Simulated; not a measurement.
# Calculations on I

Part 1: Relaxation

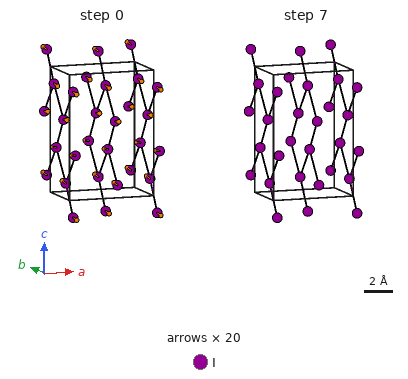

The structure of a crystal of I (set up in Cmce) before (left) and after (right) a relaxation, at one scale. The orange arrows give the displacements (the part carried along by the change of the cell is left out), 20 times their true length.

The picture is a ball-and-stick view of the conventional cell (2 times the calculation's cell), seen slightly off an axis. Lengths and directions refer to the drawn axes.

Case: relaxed at 12 GPa.

The calculation used an electronic-structure code, DFT PBEsol, scalar-relativistic, plane waves, PAW. (plane-wave cutoff 420 eV; k-point mesh 10 × 10 × 4; occupations gaussian; smearing width 0.02 eV; target pressure 12 GPa; no spin polarisation; cell and atoms relaxed; force threshold 0.008 eV/Å; at most 50 steps)

Q: Summarise the run.

A: The largest moves relative to the cell, 0.056 Å, are those of I atoms. The drawn cell changes as follows: a 6.441 → 6.102 Å (−5.3 %), b 4.073 → 3.995 Å (−1.9 %), c 9.161 → 9.168 Å (+0.1 %); the volume changes by −7.0 %. Among the contacts that change: I–I 2.736 → 2.794 Å, I–I 3.086 → 3.053 Å. The space group stays Cmce (No. 64). After 5 accepted moves (7 points after the start) the energy has risen by 114 meV per atom. With the target pressure of 12 GPa, the enthalpy E + pV changes by −42.9 meV per atom. Largest force component: 0.25 eV/Å at the start, 0.00017 eV/Å at the end. Pressure: 9.07 GPa at the start and 12.00 GPa at the end. The line search rejected the trial step at point 5 of the run, counted from 0. At 1 point the geometry stayed and the basis and grid were re-selected for the new cell (energy shift of 0.4 meV per atom at most each time).

Part 2: Relaxation

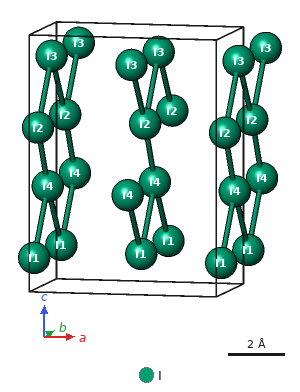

Solid I (set up in Cmce), before the relaxation. A ball-and-stick model of the conventional cell (2 times the calculation's cell), repeated 1 × 2 × 1 with one cell outlined, seen slightly off an axis. Lengths and directions refer to the drawn axes.

Case: relaxed at 4 GPa.

The calculation used DFT PBEsol, scalar-relativistic, plane waves, PAW.

Input
```yaml
crystal:
  lattice:
    - [3.4577859094, -2.1043906876, 0.0]
    - [3.4577859094, 2.1043906876, 0.0]
    - [0.0, 0.0, 9.2996762961]
  atoms:
    - { symbol: I, position: [0.8211753444, 0.1788246556, 0.1230025011] }
    - { symbol: I, position: [0.6788246556, 0.3211753444, 0.6230025011] }
    - { symbol: I, position: [0.1788246556, 0.8211753444, 0.8769974989] }
    - { symbol: I, position: [0.3211753444, 0.6788246556, 0.3769974989] }
basis:
  ecutwfc: 420
kpoints:
  mp_grid: { grid: [8, 8, 4] }
hamiltonian:
  xc: pbesol
scf:
  occupations: { method: gaussian, width: 0.02 }
output:
  forces: true
  stress: true
  eigenvalues: true
  write_density: true
  write_potential: true
  elf: true
  volumetric_format: npy
relax:
  adjacent_minimum: "off"
  f_tol: 0.008
  max_steps: 50
  cell: { stress_tol: 0.08, p_target: 4.0 }
```

Launched with:
```bash
dft run input.yaml --threads 1 --pin off --max-ram 2560MiB --backend cpu --events-out ev --progress --plain --runs-dir out
```

Question: Predict the outcome.

Answer: The largest moves relative to the cell, 0.043 Å, are those of I1, I2, I3 and I4. I4 goes roughly along +b. The volume changes by −3.8 %, with a 6.916 → 6.615 Å (−4.3 %), b 4.209 → 4.183 Å (−0.6 %), c 9.300 → 9.408 Å (+1.2 %). Some distances before and after: I1–I3 2.739 → 2.810 Å, I1–I4 3.164 → 3.169 Å. The space group stays Cmce (No. 64). The energy rises by 51.5 meV per cell of the calculation in 3 accepted moves (4 points after the start). With the target pressure of 4 GPa, the enthalpy E + pV changes by −77.5 meV per cell of the calculation. The largest force component goes from 0.28 to 0.0026 eV/Å. Pressure: 4.50 GPa at the start and 4.02 GPa at the end. At 1 point the geometry stayed and the basis and grid were re-selected for the new cell (energy shift of 0.8 meV per cell of the calculation at most each time).

History of the run:

```json
{"step": "0", "E − E(0), meV/atom": "0.00", "largest force component, eV/Å": "0.2847", "pressure, GPa": "4.50", "volume, Å³/atom": "33.835", "note": ""}
{"step": "1", "E − E(0), meV/atom": "17.53", "largest force component, eV/Å": "0.1496", "pressure, GPa": "3.54", "volume, Å³/atom": "32.498", "note": ""}
{"step": "2", "E − E(0), meV/atom": "11.16", "largest force component, eV/Å": "0.0127", "pressure, GPa": "3.93", "volume, Å³/atom": "32.605", "note": ""}
{"step": "3", "E − E(0), meV/atom": "12.67", "largest force component, eV/Å": "0.0026", "pressure, GPa": "4.02", "volume, Å³/atom": "32.543", "note": ""}
{"step": "4", "E − E(0), meV/atom": "12.88", "largest force component, eV/Å": "0.0026", "pressure, GPa": "4.02", "volume, Å³/atom": "32.543", "note": "same geometry, new basis"}
```

After the run, drawn alike:

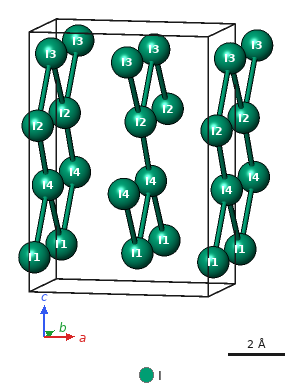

Part 3: A change

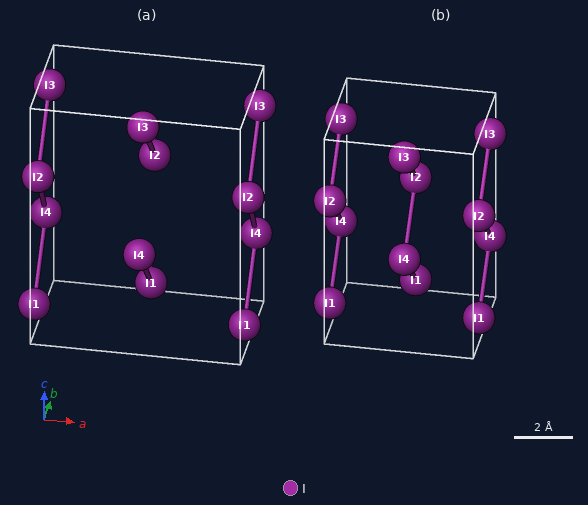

Left: a crystal of I (set up in Cmce). Right: the same structure after one change, at the same scale. Style: ball-and-stick. Shown: the conventional cell (2 times the calculation's cell), from a free direction. Lengths and directions refer to the drawn axes.

Theory: DFT PBEsol, scalar-relativistic, plane waves, PAW. (plane-wave cutoff 420 eV; occupations gaussian; no spin polarisation) The k-mesh is chosen for each cell (8×8×4, 12×12×4). Smearing widths differ between the runs.

The crystal is put under a hydrostatic pressure of 25 GPa. Cell and atoms are relaxed at that pressure.

> How do the computed properties respond?

The drawn cell changes as follows: a 7.502 → 5.317 Å (−29.1 %), b 4.387 → 4.243 Å (−3.3 %), c 9.638 → 8.368 Å (−13.2 %); the volume changes by −40.5 %. The largest moves relative to the cell, 0.33 Å, are those of I1, I2, I3 and I4. I3 goes along −b. Some distances before and after: I–I 3.719 → 2.979 Å, I–I 3.290 → 2.980 Å, I–I 2.811 → 2.979 Å. New contacts form: I1–I3 (3.72 → 2.98 Å), I2–I4 (3.72 → 2.98 Å). The space group (tolerance 0.01 Å) goes from Cmce (No. 64) to Fmmm (No. 69). The energy rises by 753 meV per atom. (The two runs use different k-meshes.) Pressure: 0.0 GPa before, 25.0 GPa after.

Limits of the set-up: without a dispersion correction the spacing of layers or molecules that only dispersion holds together is unreliable.

Part 4: Series

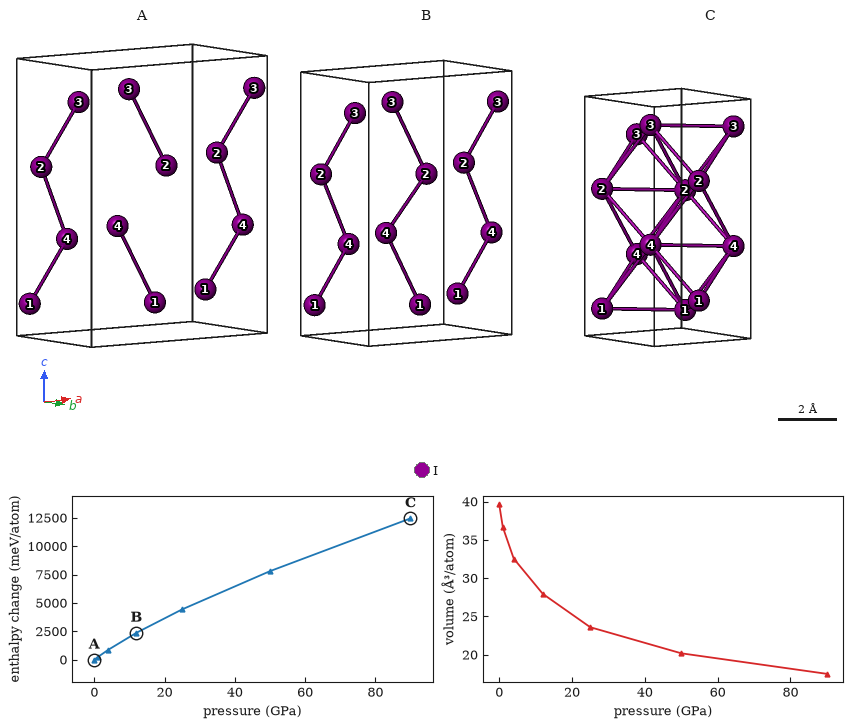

Members of a series of calculations on solid I (set up in Cmce), marked on the first curve. The picture is a ball-and-stick view of the conventional cell (2 times the calculation's cell), seen from a free direction. Lengths and directions refer to the drawn axes.

The calculation used DFT PBEsol, scalar-relativistic, plane waves, PAW. (plane-wave cutoff 420 eV; occupations gaussian; no spin polarisation) The k-mesh is chosen for each cell (8×8×4, 10×10×4, 12×12×4, 14×14×6). Smearing widths differ between the runs.

**Describe the series.**

The structure is relaxed at several pressures. A (pressure 0.0 GPa): enthalpy change 0.0 meV/atom, volume 39.65 Å³ per atom. B (pressure 12.0 GPa): enthalpy change 2374 meV/atom, volume 27.94 Å³ per atom. C (pressure 90.0 GPa): enthalpy change 12453 meV/atom, volume 17.51 Å³ per atom. The rest compares A with C. The drawn cell changes as follows: a 7.502 → 4.127 Å (−45.0 %), b 4.387 → 4.077 Å (−7.1 %), c 9.638 → 8.324 Å (−13.6 %); the volume changes by −55.8 %. Among the bonded contacts that change: I–I 4.484 → 2.931 Å, I–I 4.345 → 2.901 Å, I–I 3.719 → 2.913 Å. New contacts form: I1–I3 (3.72 → 2.91 Å), I1–I3 (4.49 → 2.93 Å), I1–I4 (4.48 → 2.93 Å).

Limits of the set-up: without a dispersion correction the spacing of layers or molecules that only dispersion holds together is unreliable.

Time and hardware: 7 of the runs behind this (inputs of 4 atoms) needed 59 s to 4.8 min of wall time each (median 2 min), on one thread of Intel Xeon 6975P-C (Granite Rapids). Among them: PBEsol cell relaxation, 2 min. The hosts were shared with other jobs. The program was a development build.
